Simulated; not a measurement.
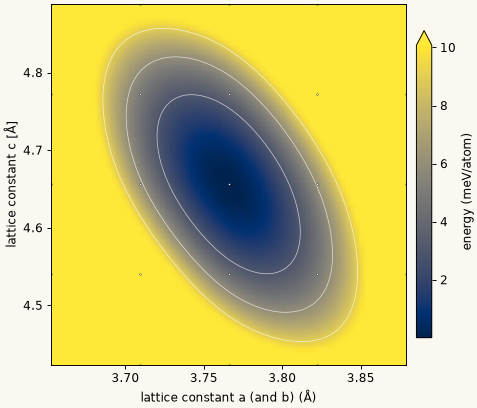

SnO (P4/nmm, No. 129; 4 atoms in the cell). The energy is mapped over the lattice constants a and c of the conventional cell. First axis: lattice constant a (and b). Second axis: lattice constant c. Nothing is relaxed (fractional coordinates fixed). Grid: 5 × 5 points. Energies: meV/atom, counted from the lowest grid point. 3 points of the grid have a gap on the k-mesh. The calculation used DFT LDA, scalar-relativistic, plane waves, PAW. Settings: cutoff 520 eV, k-mesh 10×10×8 in the order of the run's cell vectors, gaussian smearing 0.15 eV, no spin polarisation.

In the figure: a smooth colour map with a few white contour lines, dots at the grid points, one colour for all values above the top of the scale. Between grid points the surface is interpolated.

Question: Where is the minimum, and how stiff is the well along each coordinate?

Answer: The interpolated minimum is at lattice constant a (and b) ≈ 3.766 Å, lattice constant c ≈ 4.656 Å. The curvatures there are about 16 eV/Å² and 2.5 eV/Å², with a cross term of about 3.4 eV/Å² (per cell of 4 atoms). Round the minimum the valley is somewhat tilted: raising lattice constant a (and b) shifts the best value of lattice constant c downwards (coupling k₁₂/√(k₁₁k₂₂) about 0.5).

PAW datasets: the set soft_1.

Cost: the run behind this (4 atoms in its input) took 5.5 min of wall time on one thread of AMD EPYC 7R43 (Zen 3). The command was `dft run input.yaml --threads 1 --pin off --max-ram 2048MiB --backend cpu --events-out ev --progress --plain --runs-dir out`. The host was shared with other jobs. The program was a development build.
